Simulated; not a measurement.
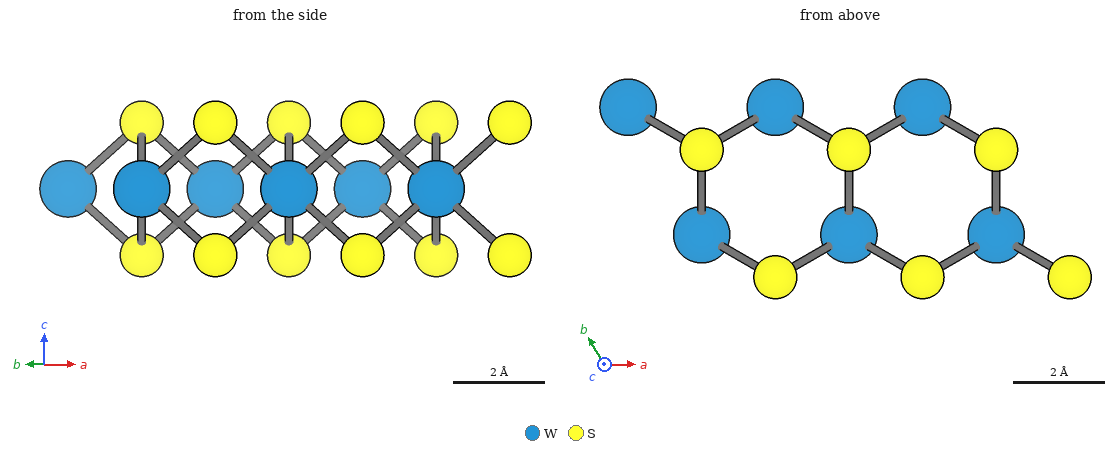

A ball-and-stick picture of a periodic sheet, seen from the side and from above. The surface normal points up in side views; the vacuum is left out. 3×2 cells are drawn in the plane, with atoms at the edges repeated.

The cell holds 1 W, 2 S.

Are the two faces alike, and what ends them?

Answer. The top face ends in S, the bottom face in S. The two faces are alike.

What is its extent along the surface normal?

Answer. About 2.9 Å from the lowest to the highest atom.

Name the atomic layers in order from the top face down.

Answer. Three planes: S / W / S.

How do the atoms link up?

Answer. The coordination shell of W holds six S in a distorted trigonal prismatic arrangement at about 2.4 Å. Around each S lie three W in a trigonal pyramidal arrangement at about 2.4 Å. Some metal-metal contacts may not be counted. The contacts within bonding distance build WS2 layers parallel to the surface.

It goes back to a structure listed in the Materials Project. The cell was then strained or its atoms displaced on purpose. It was the input of a calculation with the program.

At this level of theory the run's own cell isn't at rest (forces up to 1.5 eV/Å), so its distances can differ from those at equilibrium, the more so the softer the solid.

The PBE single point behind this (3 atoms in its input) needed 17 s of wall time on one thread (processor not recorded). Launch command: `dft run input.yaml --threads 1 --pin off --max-ram 1331MiB --backend cpu --events-out ev --progress --plain --runs-dir out`. The program was a development build.
